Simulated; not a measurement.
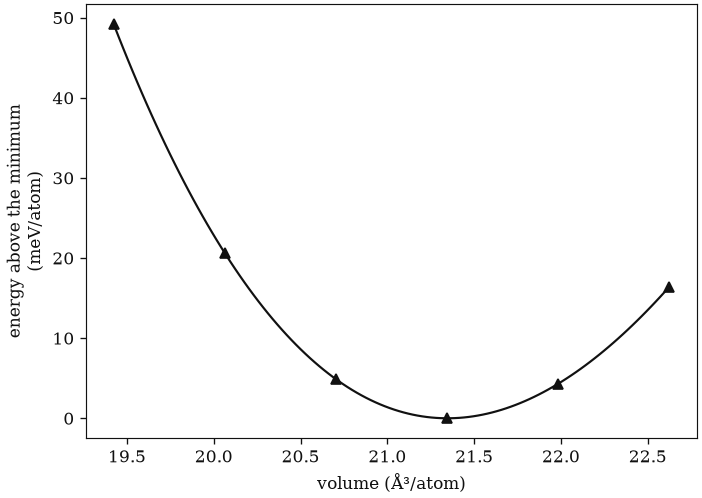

Plotted: energy above the minimum against volume.

Computed with an electronic-structure code: third-order Birch-Murnaghan fit to density functional energies at scaled volumes of the given relaxed cell, shape and atoms relaxed at each volume; energies count from the fitted minimum; plane waves with PAW datasets, Γ-centred k mesh. Level: PBEsol, no spin polarisation.

> For which of these solids was it computed?
A. Hf₂S, P6_3/mmc (No. 194)
B. Ga₂AsP, R3m (No. 160)
C. FeSi, P2_13 (No. 198)

B, Ga₂AsP: energy above the minimum from 0.0 meV/atom to 49.2 meV/atom, V0 21.35 Å³/atom, B0 76.5 GPa. The others give: Hf₂S, energy above the minimum from 0.0 meV/atom to 33.0 meV/atom, V0 18.86 Å³/atom, B0 141 GPa; FeSi, energy above the minimum from 0.0 meV/atom to 32.3 meV/atom, V0 10.67 Å³/atom, B0 239 GPa.

For FeSi, limits of the calculation: a crossing between the sampled k points may be missed; run without spin, though Fe often carries a moment.

For Ga₂AsP, limits of the calculation: a crossing between the sampled k points may be missed.

Timing: 16 of the runs behind this (inputs of 4 to 8 atoms) took 21 s to 3.1 min of wall time each (median 1.7 min), on 1 to 4 threads of various Arm Neoverse and Intel Xeon processors. The hosts were shared with other jobs. The program was a development build.
